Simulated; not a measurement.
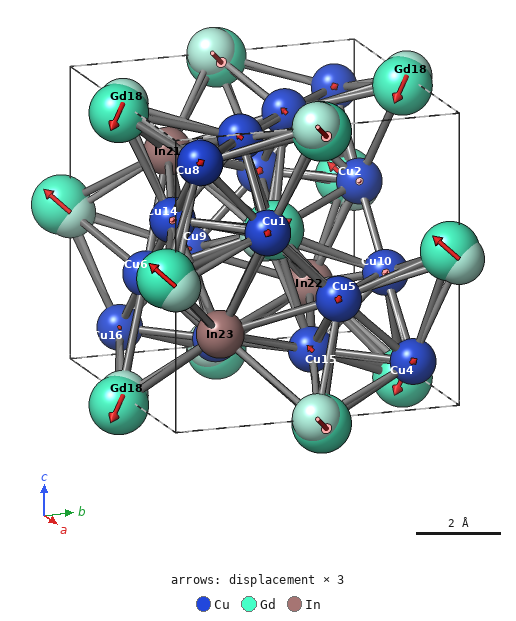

This is a relaxation of a defect cell of composition Gd4In3Cu16. The starting structure is drawn faded, the final one solid; red arrows show the displacements, magnified 3 times.

A ball-and-stick model of the cell of the calculation (origin shifted), seen slightly off an axis.

Level of theory: DFT PBE, scalar-relativistic, plane waves, PAW. Set-up: plane-wave cutoff 420 eV; k-point mesh 3 × 3 × 3; occupations gaussian; smearing width 0.05 eV; collinear spin; atoms relaxed in a fixed cell; force threshold 0.03 eV/Å; at most 40 steps.

> Atoms of which element are displaced furthest, and by how much?

Gadolinium: up to 0.30 Å, against 0.07 Å for copper.

> Describe the change and its energy.

The largest moves, 0.30 Å, are those of Gd atoms. By element the largest moves are Gd 0.30 Å, Cu 0.07 Å. In stays in place. The cell doesn't change. Among the contacts that change: Cu–Gd 3.022 → 3.280 Å, Cu–Cu 2.587 → 2.705 Å, Gd–In 3.155 → 3.266 Å, Cu–Gd 3.022 → 2.922 Å. The energy falls by 0.508 eV per cell of the calculation in 3 geometry steps. The largest force component goes from 0.49 to 0.02 eV/Å.

Limits of the set-up: the periodic images lie only 7.3 Å apart, so the values are limited by the cell's size.

The PBE relaxation behind this (23 atoms in its input) needed 2.2 min (wall time) on 8 threads of Arm Neoverse V2, with a peak memory of 3.5 GiB. The command was `dft run input.yaml --threads 8 --pin off --max-ram 14336MiB --backend cpu --events-out ev --progress --plain --runs-dir out`. The host was shared, so the time is rough. The program was a development build.
